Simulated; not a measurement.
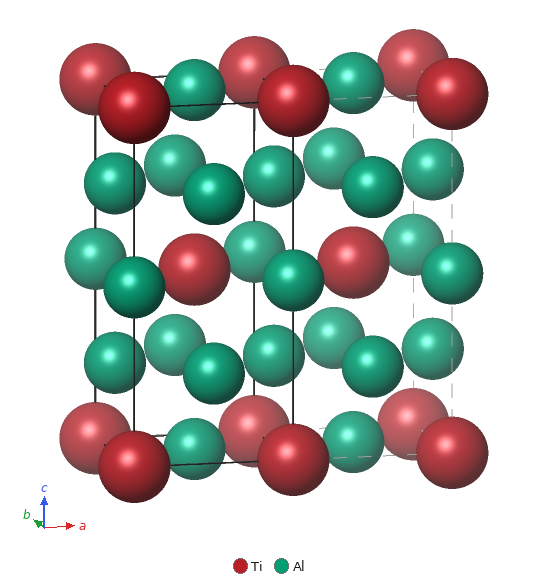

Structure drawing (spheres-only), viewed slightly off an axis. The solid frame is a single conventional unit cell within a 2×1×1 block. Cell: a = 3.752 Å, b = 3.752 Å, c = 8.369 Å, α = 90.00°, β = 90.00°, γ = 90.00°.

Explain the picture.

- It has the composition TiAl3.
- The lattice is body-centred tetragonal and the space group I4/mmm (No. 139).
- With Z = 2, the cell contains 2 Ti, 6 Al.
- Ti is linked to twelve Al in a cuboctahedral arrangement at about 2.7 to 2.8 Å. Each Al is bonded to eight Al and four Ti in a cuboctahedral arrangement (about 2.7 to 2.8 Å to Al, 2.7 to 2.8 Å to Ti).

The model was built from a structure listed in the Materials Project. It was relaxed with the program, DFT PBEsol, scalar-relativistic, plane waves, PAW under a constraint or pressure on the cell, so some stress remains.

At this level of theory the cell isn't at rest (compressed, at 7 GPa), so its distances can differ from those at equilibrium, the more so the softer the solid.

The PBEsol cell relaxation behind this (4 atoms in its input) needed 1.7 min on one thread of Intel Xeon Platinum 8488C (Sapphire Rapids), with a peak memory of 0.66 GiB. The host was shared, and the program was a development build.
